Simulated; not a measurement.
**Field-gradient calculation of SrTiO$_{3}$**

- system: SrTiO$_{3}$ (5 atoms in the cell)
- method: DFT, PBEsol, PAW with the program's default frozen-core files, scalar-relativistic, no spin polarisation

The structure derives from an entry of the Crystallography Open Database. Its volume is 1.06 times that of the source entry. It belongs to a series of runs on one base structure; here: volume scaled by 1.06, PAW files. Figures and captions count atoms from 1; the log counts them from 0 in places.

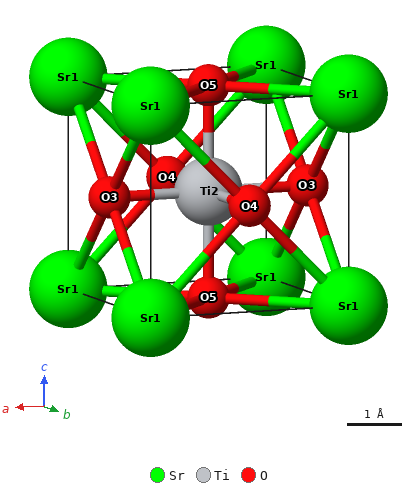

**Figure 1.** The structure (ball-and-stick view of the cell of the calculation, seen at an oblique angle; atoms are numbered from 1 in the order of the input).

## Results in brief

- outcome: converged
- space group (tolerance 0.01 Å): Pm-3m (221)
- electrons treated: 40
- free energy: −7657.0891 eV
- Fermi energy: 9.920 eV
- pressure: −11.02 GPa
- field gradient V_zz (10²¹ V/m²): Sr 0.0000, Ti 0.0000, O 1.67, O 1.67, O 1.67
- largest force (length of the vector): under 0.001 eV/Å
- hardware: 2 threads of Arm Neoverse V1, 24 GiB of memory available, shared host
- wall time: 3.2 s (CPU time 5.3 s)
- peak memory: 0.4 GiB

## Notes

The program warns: the field gradients leave out spin–orbit coupling. The cell is under a tension of 11.0 GPa at this level, so it is not at its volume of zero pressure.

## Input
```yaml
crystal:
  lattice:
    - [3.9815880716, 0.0, 0.0]
    - [0.0, 3.9815880716, 0.0]
    - [0.0, 0.0, 3.9815880716]
  atoms:
    - { symbol: Sr, position: [0.0, 0.0, 0.0] }
    - { symbol: Ti, position: [0.5, 0.5, 0.5] }
    - { symbol: O, position: [0.0, 0.5, 0.5] }
    - { symbol: O, position: [0.5, 0.0, 0.5] }
    - { symbol: O, position: [0.5, 0.5, 0.0] }
kpoints:
  mp_grid: { grid: [7, 7, 7] }
scf:
  occupations: { method: fermi_dirac, width: 0.05 }
hamiltonian:
  xc: pbesol
  pseudopotentials: { kind: paw }
output:
  forces: true
  stress: true
  eigenvalues: true
  efg: { contact_densities: true }
  write_density: true
  write_potential: true
  elf: true
  volumetric_format: npy
```

Launched with:
```bash
dft run input.yaml --threads 2 --pin off --max-ram 8192MiB --backend cpu --events-out ev --progress --plain --runs-dir out
```

## Output
```
Sr: output.efg is read without spin–orbit coupling, which moves field gradients at and beside such atoms by some per cent and up to a factor of two; PAW files take it under magnetization.noncollinear and magnetization.spin_orbit
Engine: dft, aarch64-unknown-linux-gnu
Pseudopotentials: kind: paw
Pseudopotential: Sr, paw, valence charge 10, recommended cutoff 420 eV (normal), Sr.paw
Pseudopotential: Ti, paw, valence charge 12, recommended cutoff 420 eV (normal), Ti.paw
Pseudopotential: O, paw, valence charge 6, recommended cutoff 420 eV (normal), O.paw
Functional definition: PBEsol
  exchange = pbesol_x
  correlation = pbesol_c
Crystal: 5 atoms, lattice volume = 63.120 Å³
Basis set: ecut = 420 eV, 1237 PW (Γ), exchange–correlation on 54×54×54 points (8 copies of the dense FFT grid, shifted against one another)
Bands: 25, of which v1, the nominal top of the filled ones, is band 20 counted from 1 (19 counted from 0)
Symmetry: 48 space group operations
Space group: Pm-3m (ITA 221), of the structure as read, at distance tolerance 4.0e-5 Å
k-points: 20 of 343
Non-local potential: Sr, projectors of the file, l = 0: 3, l = 1: 2, l = 2: 2
Non-local potential: Ti, projectors of the file, l = 0: 3, l = 1: 2, l = 2: 3, l = 3: 1
Non-local potential: O, projectors of the file, l = 0: 2, l = 1: 2, l = 2: 1
PAW form: soft (Blöchl's): semilocal exchange-correlation on the pseudo side does not see the compensation charge
PAW frozen core: Sr, regenerated for the run's functional, and the local potential with it (the file was generated under x = pbe(κ = 0.804, μ = 0.2195149727645171), c = pbe(β = 0.06672455060314922))
PAW frozen core: Ti, regenerated for the run's functional, and the local potential with it (the file was generated under x = pbe(κ = 0.804, μ = 0.2195149727645171), c = pbe(β = 0.06672455060314922))
PAW frozen core: O, regenerated for the run's functional, and the local potential with it (the file was generated under x = pbe(κ = 0.804, μ = 0.2195149727645171), c = pbe(β = 0.06672455060314922))
PAW one-centre angular grid: Sr, 110 points (default); XC on 64 Gauss nodes
PAW one-centre angular grid: Ti, 590 points (default); XC on 64 Gauss nodes
PAW one-centre angular grid: O, 110 points (default); XC on 64 Gauss nodes
Initial density: superposition of atomic densities (neutral atoms: chi_scale 0, normalization atom), corrected by the library's trained network
Initial wavefunctions: pseudopotential atomic-orbital guess
Functional: x = pbesol(κ = 0.804, μ = 0.12345679012345678), c = pbesol(β = 0.046)
SCF iter   1: F=—  HF=-7657.122253 eV  |F-HF|=—  |Δ(HF+E_count)|=         —  Δρ=1.72e-2  dr2=1.62e-1  ethr=1.77e-3  ⟨swp⟩=7.0  Hψ=2552  notcnv=0
preconditioner: auto → Resta (q_TF=auto, 2.529 Å⁻¹)  ε∞=5.7  [insulator: Δε(μ)=1.587 eV  Ē_g=11.766 eV  σ=0.050 eV  W_gap=1.00  n_scr=18 (ndim 8)  ℏωp=25.6 eV  f_vac=0.002  D(μ)=0.00/eV (n_scr^D=0)  ε∞_Penn≈5.7]
SCF iter   2: F=—  HF=-7657.091541 eV  |F-HF|=—  |Δ(HF+E_count)|=   3.07e-2  Δρ=4.20e-3  dr2=1.35e-2  ethr=4.04e-4  ⟨swp⟩=2.0  Hψ=889  notcnv=0  defer=12
SCF iter   3: F=—  HF=-7657.089602 eV  |F-HF|=—  |Δ(HF+E_count)|=   1.94e-3  Δρ=1.46e-3  dr2=1.65e-3  ethr=3.38e-5  ⟨swp⟩=2.4  Hψ=660  notcnv=0  defer=12
SCF iter   4: F=—  HF=-7657.089379 eV  |F-HF|=—  |Δ(HF+E_count)|=   2.23e-4  Δρ=1.53e-4  dr2=7.65e-6  ethr=4.13e-6  ⟨swp⟩=1.6  Hψ=509  notcnv=0  defer=12
SCF iter   5: F=—  HF=-7657.089119 eV  |F-HF|=—  |Δ(HF+E_count)|=   2.60e-4  Δρ=2.86e-5  dr2=3.17e-7  ethr=1.91e-8  ⟨swp⟩=2.0  Hψ=875  notcnv=0  defer=12
SCF iter   6: F=-7657.089119 eV  HF=-7657.089119 eV  |F-HF|=2.89e-8  |Δ(HF+E_count)|=   4.44e-7  Δρ=5.76e-6  dr2=2.33e-8  ethr=2.50e-10  ⟨swp⟩=13.3  Hψ=3925  notcnv=0
SCF 1 converged in 6 iterations: F = -7657.089119 eV  dr2 = 2.33e-8
  greatest PAW one-centre occupation: 0.999 electrons in one spin orbital (limit 2), on the Ti atom at site 1 (counted from 0), in its partial waves of l = 0
```

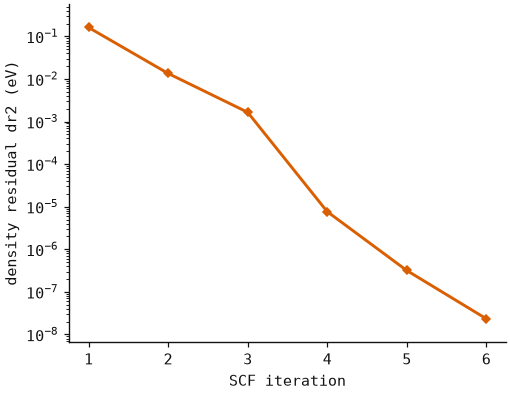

**Figure 2.** Convergence of the self-consistent field: density residual dr2 against the SCF iteration. The residual falls at every step.

```
SCF converged after 6 iterations
Free energy (F): -7657.089119 eV
Harris-Foulkes:  -7657.089119 eV  (|F-HF|=2.89e-8)
Internal energy: -7657.089119 eV  (E = F + TS)
E sigma→0 (E₀):  -7657.089119 eV
Fermi energy:    9.920047 eV
--- Per-component energies (eV) ---
  E_band       = -240.309675
  E_kinetic    = 1038.345886
  E_local      = -2454.175248  (includes V_loc(G=0)·N_el)
  E_nonlocal   = 350.963092
  E_hartree    = 852.047268
  E_xc         = -488.817621
  E_vxc        = -566.056651  (∫ρ·V_xc dr)
  E_paw        = -4120.153151  (= ΣΔE_a)
  E_vpaw       = -313.491867  (= ΣTr[D̂ρ^β])
  E_aug_tail   = 0.007486  (compensation charges beyond the density's cutoff)
  E_ewald      = -2835.686426
  E_core_change = 0.379595  (= ΣΔE_core)
  E_smearing   = -0.000000  (= −TS)
  E_closure    = 0.000000  (closes the sum)
  Σ components = -7657.089119   (vs F -7657.089119, Δ=0.00e0)
--- Forces (eV/Å), atoms counted from 1 ---
  atom   1  Sr    -0.00000000     0.00000000    -0.00000000
  atom   2  Ti     0.00000000    -0.00000000     0.00000000
  atom   3  O      0.00000000    -0.00000000     0.00000000
  atom   4  O      0.00000000    -0.00000000     0.00000000
  atom   5  O      0.00000000     0.00000000     0.00000000
  max |Σ_I F_I| component: 7.91e-29 eV/Å
--- Stress (GPa, compression-positive) ---
      -11.019875       0.000000       0.000000
        0.000000     -11.019875       0.000000
       -0.000000       0.000000     -11.019875
  P = ⅓ Tr σ = -11.0199 GPa (-110.199 kbar)
--- PAW observables at the nuclei: V_zz in 10²¹ V/m², potentials from the cell's mean, atoms counted from 1 ---
  atom   1  Sr V_zz =    +0.000000   η = 0.0000   by run symmetry: forbidden
            electrostatic potential = -5511.407764 V   contact ρ = 400378.412914 e/Å³
  atom   2  Ti V_zz =    -0.000000   η = 0.0000   by run symmetry: forbidden
            electrostatic potential = -2527.659635 V   contact ρ = 56645.045297 e/Å³
  atom   3  O  V_zz =    +1.667155   η = 0.0000   by run symmetry: allowed
            electrostatic potential = -625.168427 V   contact ρ = 2143.766870 e/Å³
  atom   4  O  V_zz =    +1.667155   η = 0.0000   by run symmetry: allowed
            electrostatic potential = -625.168427 V   contact ρ = 2143.766870 e/Å³
  atom   5  O  V_zz =    +1.667155   η = 0.0000   by run symmetry: allowed
            electrostatic potential = -625.168427 V   contact ρ = 2143.766870 e/Å³
--- Band table (eV; the first three rows and the last of 20) ---
  k-point 0: bands = ["-47.3172", "-23.7081", "-23.6541", "-23.6541", "-23.6541", "-8.0853", "-7.1312", "-7.1312", "-5.7100", "-5.7100", "-5.7100", "6.2605", "6.2605", "6.2605", "7.9631", "7.9631", "7.9631", "8.6766", "8.6766", "8.6766", "10.7831", "10.7831", "10.7831", "13.0289", "13.0289"]
  k-point 1: bands = ["-47.3170", "-23.7291", "-23.6536", "-23.6536", "-23.6399", "-8.0921", "-7.1430", "-7.1248", "-5.7026", "-5.7026", "-5.5873", "6.0145", "6.2552", "6.2552", "7.7159", "7.7159", "7.8011", "8.1134", "8.5631", "8.5631", "10.8098", "11.1965", "11.1965", "13.0305", "13.5690"]
  k-point 2: bands = ["-47.3166", "-23.7636", "-23.6527", "-23.6527", "-23.6205", "-8.1647", "-7.1103", "-7.0567", "-5.6861", "-5.6861", "-5.3581", "5.4432", "6.2560", "6.2560", "7.2227", "7.2277", "7.2277", "7.4772", "8.4187", "8.4187", "10.8714", "11.9555", "11.9555", "13.0337", "14.4295"]
  k-point 19: bands = ["-47.3145", "-23.7028", "-23.7012", "-23.7012", "-23.6615", "-7.0379", "-6.9009", "-6.9009", "-5.8789", "-5.8789", "-5.7741", "4.6183", "5.1586", "5.1586", "5.4067", "5.5073", "5.5073", "8.9134", "8.9134", "8.9958", "13.0823", "13.0987", "13.0987", "15.9204", "15.9204"]
```

## File rho_z.tsv
```
# z_ang	rho[e/angstrom^3]
# format = dft-planar-average/11
# lattice	3.981588072	0.000000000	0.000000000
# lattice	0.000000000	3.981588072	0.000000000
# lattice	0.000000000	0.000000000	3.981588072
# sites	5
# site	38	0.000000000	0.000000000	0.000000000
# site	22	1.990794036	1.990794036	1.990794036
# site	8	0.000000000	1.990794036	1.990794036
# site	8	1.990794036	0.000000000	1.990794036
# site	8	1.990794036	1.990794036	0.000000000
0.000000	8.344158e-1
0.147466	7.984639e-1
0.294932	6.943177e-1
0.442399	5.446735e-1
0.589865	3.937832e-1
0.737331	2.771387e-1
0.884797	2.086893e-1
1.032264	1.922950e-1
1.179730	2.354953e-1
1.327196	3.649942e-1
1.474662	6.147446e-1
1.622128	9.687340e-1
1.769595	1.317429e0
1.917061	1.527127e0
2.064527	1.527127e0
2.211993	1.317429e0
2.359460	9.687340e-1
2.506926	6.147446e-1
2.654392	3.649942e-1
2.801858	2.354953e-1
2.949324	1.922950e-1
3.096791	2.086893e-1
3.244257	2.771387e-1
3.391723	3.937832e-1
3.539189	5.446735e-1
3.686656	6.943177e-1
3.834122	7.984639e-1
```

## File v_z.tsv
```
# z_ang	v_es[eV]	v_tot[eV]
# format = dft-planar-average/11
# xc	pbesol
# density_cutoff_ev	1680
# datasets	Sr=:simpson_from_first_knot:soft:shift=-676267	Ti=:simpson_from_first_knot:soft:shift=-797321	O=:simpson_from_first_knot:soft:shift=-234619
# lattice	3.981588072	0.000000000	0.000000000
# lattice	0.000000000	3.981588072	0.000000000
# lattice	0.000000000	0.000000000	3.981588072
# sites	5
# site	38	0.000000000	0.000000000	0.000000000
# site	22	1.990794036	1.990794036	1.990794036
# site	8	0.000000000	1.990794036	1.990794036
# site	8	1.990794036	0.000000000	1.990794036
# site	8	1.990794036	1.990794036	0.000000000
0.000000	-5.909011e0	-1.826282e1
0.147466	-4.871918e0	-1.704677e1
0.294932	-2.011392e0	-1.369162e1
0.442399	1.817462e0	-9.148484e0
0.589865	5.710591e0	-4.468422e0
0.737331	8.466456e0	-1.030515e0
0.884797	9.729579e0	6.386474e-1
1.032264	9.990268e0	9.243937e-1
1.179730	9.477197e0	8.086041e-2
1.327196	7.926942e0	-2.380463e0
1.474662	5.093596e0	-6.424703e0
1.622128	2.229290e0	-1.041523e1
1.769595	-3.492156e-2	-1.350172e1
1.917061	-1.329484e0	-1.521845e1
2.064527	-1.329484e0	-1.521845e1
2.211993	-3.492156e-2	-1.350172e1
2.359460	2.229290e0	-1.041523e1
2.506926	5.093596e0	-6.424703e0
2.654392	7.926942e0	-2.380463e0
2.801858	9.477197e0	8.086041e-2
2.949324	9.990268e0	9.243937e-1
3.096791	9.729579e0	6.386474e-1
3.244257	8.466456e0	-1.030515e0
3.391723	5.710591e0	-4.468422e0
3.539189	1.817462e0	-9.148484e0
3.686656	-2.011392e0	-1.369162e1
3.834122	-4.871918e0	-1.704677e1
```

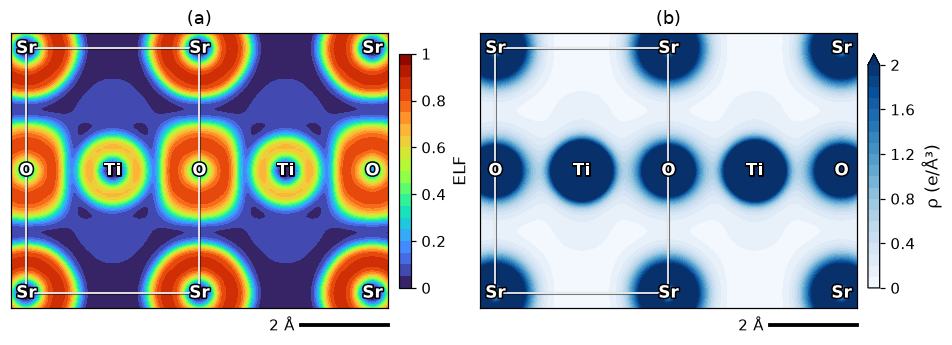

**Figure 3.** (a) electron localisation function; (b) valence charge density (pseudo) on the (101̄) plane of the conventional cell. The section cuts through Sr, Ti and O sites. Ti–O (1.99 Å): the density is about 0.65 e/Å³ at the midpoint; the ELF is about 0.20 at the midpoint. Away from the nuclei the density in this plane falls to 0.03 e/Å³ at its lowest. The strong features right at Sr and Ti lie inside the PAW spheres (semicore, d or f shells) and say nothing about bonding. In a PAW calculation such maps are meaningful between the atoms, not at the nuclei.

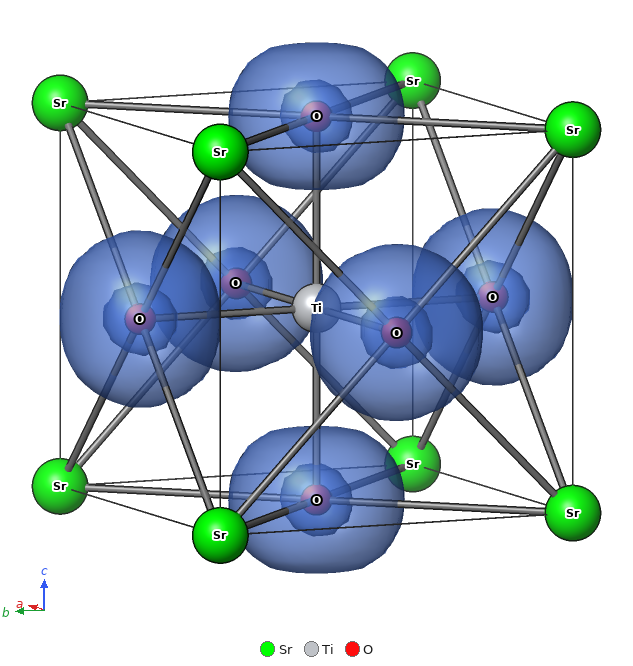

**Figure 4.** Isosurface of the electron localisation function at 0.7 (blue), seen at an oblique angle. Only the valence region is drawn (cores and ρ < 0.01 e/Å³ removed). Sticks mark near contacts. The outline is the cell set on symmetry axes. Along the contacts the grid gives the following. Ti–O (1.99 Å): the ELF is about 0.20 at the midpoint. Sr–O (2.82 Å): the ELF is about 0.05 at the midpoint, which marks a contact without a shared pair.
